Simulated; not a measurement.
System: Ru, space group P6_3/mmc (No. 194).

Structure:
```
CELL_PARAMETERS angstrom
2.68952 0.00000 0.00000
-1.34476 2.32920 0.00000
0.00000 0.00000 4.25192
ATOMIC_POSITIONS crystal
Ru 0.33333 0.66667 0.25000
Ru 0.66667 0.33333 0.75000
```

Displacement pattern for amplitude 1 (x, y, z for each atom, in the order of the cell):
```csv
atom,x,y,z
Ru1,0.00,0.00,-1.00
Ru2,0.00,0.00,1.00
```

Calculation: a normal mode of the cell frozen into a crystal at growing amplitude, by plane-wave density functional theory with PAW datasets, free energies less that of the undisturbed cell; scalar-relativistic. Level: PBEsol, no spin polarisation.

```tsv
setting	value
wave cutoff	420 eV
k mesh	24×24×14
occupations	Gaussian
smearing width	0.15 eV
k shift	(0, 0, 0) (mesh steps)
start	relaxed
```

The points at mode amplitude −0.15, −0.05, 0.1 and 0.2 follow from computed ones by symmetry.

What does the calculation give for the energy change and force along the mode against mode amplitude? The mode amplitude takes the values −0.200, −0.150, −0.100, −0.050, 0.000, 0.025, 0.050, 0.075, 0.100, 0.125, 0.150, 0.175, 0.200 Å.

The energy rises on both sides of the starting structure, which is therefore the lowest of these points. The energy change is 1276.8 meV/cell at mode amplitude −0.200 Å and 1276.8 meV/cell at 0.200 Å; the lowest computed point is at mode amplitude 0.000 Å (0.0 meV/cell), in a single well. The force along the mode falls from 15.1 eV/Å at mode amplitude −0.200 Å to −15.1 eV/Å at 0.200 Å, and changes sign near 0.000 Å. The harmonic force constant k (E = k x²/2 near the start) is 51.5 eV/Å².

```csv
"mode amplitude, largest move (Å)",energy change (meV/cell),force along the mode (eV/Å)
-0.200,1276.8,15.1
-0.150,660.7,9.8
-0.100,274.1,5.8
-0.050,66.0,2.7
0.000,0.0,0.0
0.025,16.3,-1.3
0.050,66.0,-2.7
0.075,150.7,-4.1
0.100,274.1,-5.8
0.125,442.1,-7.7
0.150,660.7,-9.8
0.175,935.9,-12.3
0.200,1276.8,-15.1
```

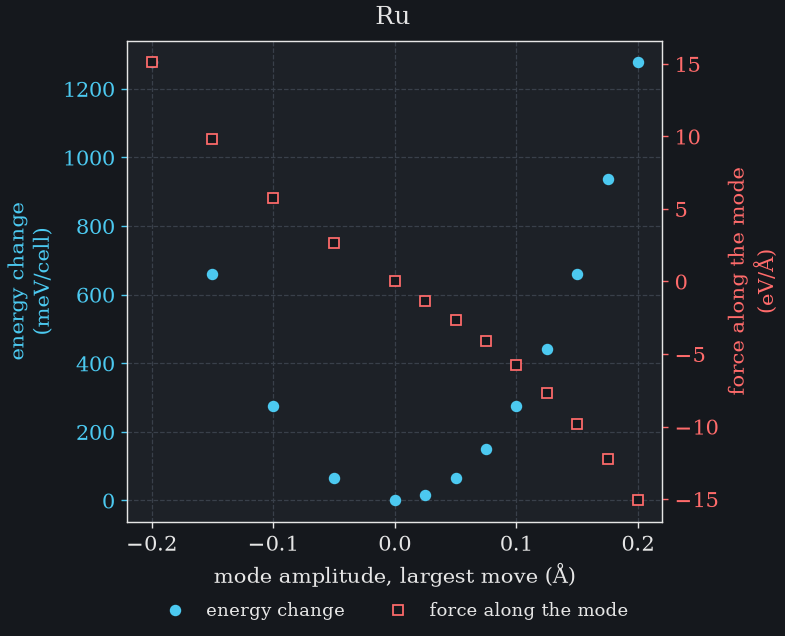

Run times: 9 of the runs behind this (PBEsol single point; inputs of 2 atoms) took 16 to 26 s of wall time each (median 21 s), on 2 threads of AMD EPYC (Zen 3). Launch command: `dft run input.yaml --threads 2 --pin off --max-ram 5120MiB --backend cpu --events-out ev --progress --plain --runs-dir out`. The hosts were shared with other jobs. The program was a development build.
